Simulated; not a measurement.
System: ZnGa₂O₄.

Input file:

```
crystal:
  lattice:
    - [0.0, 4.1698544958, 4.1698544958]
    - [-4.1698544958, 4.1698544958, 0.0]
    - [-4.1698544958, 0.0, 4.1698544958]
  atoms:
    - { symbol: Zn, position: [0.5, 0.5, 0.5] }
    - { symbol: Zn, position: [0.25, 0.25, 0.25] }
    - { symbol: Ga, position: [0.875, 0.875, 0.375] }
    - { symbol: Ga, position: [0.875, 0.375, 0.875] }
    - { symbol: Ga, position: [0.875, 0.875, 0.875] }
    - { symbol: Ga, position: [0.375, 0.875, 0.875] }
    - { symbol: O, position: [0.1136872909, 0.6589381273, 0.1136872909] }
    - { symbol: O, position: [0.6363127091, 0.6363127091, 0.0910618727] }
    - { symbol: O, position: [0.0910618727, 0.6363127091, 0.6363127091] }
    - { symbol: O, position: [0.6363127091, 0.6363127091, 0.6363127091] }
    - { symbol: O, position: [0.6589381273, 0.1136872909, 0.1136872909] }
    - { symbol: O, position: [0.1136872909, 0.1136872909, 0.1136872909] }
    - { symbol: O, position: [0.6363127091, 0.0910618727, 0.6363127091] }
    - { symbol: O, position: [0.1136872909, 0.1136872909, 0.6589381273] }
basis:
  ecutwfc: 420
  xc_grid: 2
kpoints:
  mp_grid: { grid: [2, 2, 2], shift: [0.0, 0.0, 0.0] }
hamiltonian:
  xc: pbesol
scf:
  occupations: { method: gaussian, width: 0.02 }
output:
  forces: true
  stress: true
  eigenvalues: true
  write_density: true
  write_potential: true
  elf: true
  volumetric_format: npy
```

Command:

```sh
dft run input.yaml --threads 8 --pin off --max-ram 14336MiB --backend cpu --events-out ev --progress --plain --runs-dir out
```

Below, planes, directions and counts refer to the conventional cell (a = 8.34 Å, b = 8.34 Å, c = 8.34 Å, α = 90.00°, β = 90.00°, γ = 90.00°).

Space group Fd-3m; a cell that goes back to a database of computed crystals (as listed there, or changed since), not necessarily the ambient phase.

The calculation used DFT PBEsol, scalar-relativistic, plane waves, PAW.

**What will maps of the valence pseudo-density and electron localisation function show?**

Zn–O (1.97 Å): the density is about 0.6 e/Å³ at the midpoint; the ELF peaks at about 0.85 in the valence shell of O, 0.6 Å from its nucleus, and is about 0.25 at the midpoint (no localised pair shows between them).
Ga–O (2.00 Å): ρ at the midpoint is about 0.61 e/Å³; the ELF peaks at about 0.85 in the valence shell of O, 0.6 Å from its nucleus, and is about 0.30 at the midpoint.

**Does the calculation give a band gap?**

It is gapped, with a Kohn–Sham gap of 2.6 eV on the k-point mesh, an upper bound to the gap of this method.

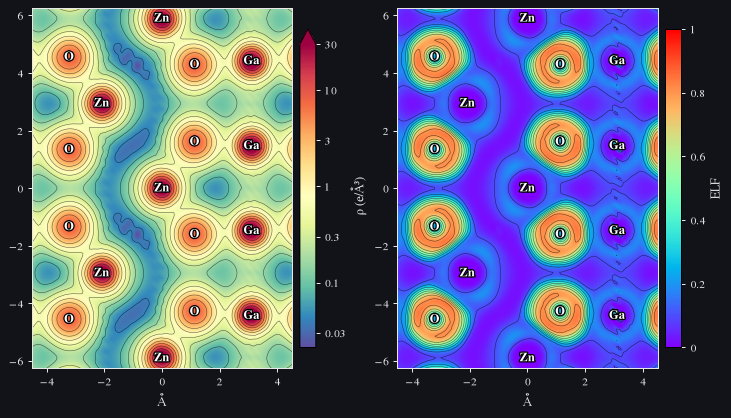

Computed valence pseudo-density and electron localisation function on the (101) plane of the conventional cell, in this order. 

Core electrons are frozen (PAW), and the valence fields are smoothed inside the atomic spheres.

Time and hardware: a run of the PBEsol single point behind this (14 atoms in its input) took 0.84 s (wall time) on 8 threads of Arm Neoverse V1, with a peak memory of 0.48 GiB. The host was shared with other jobs. The program was a development build.
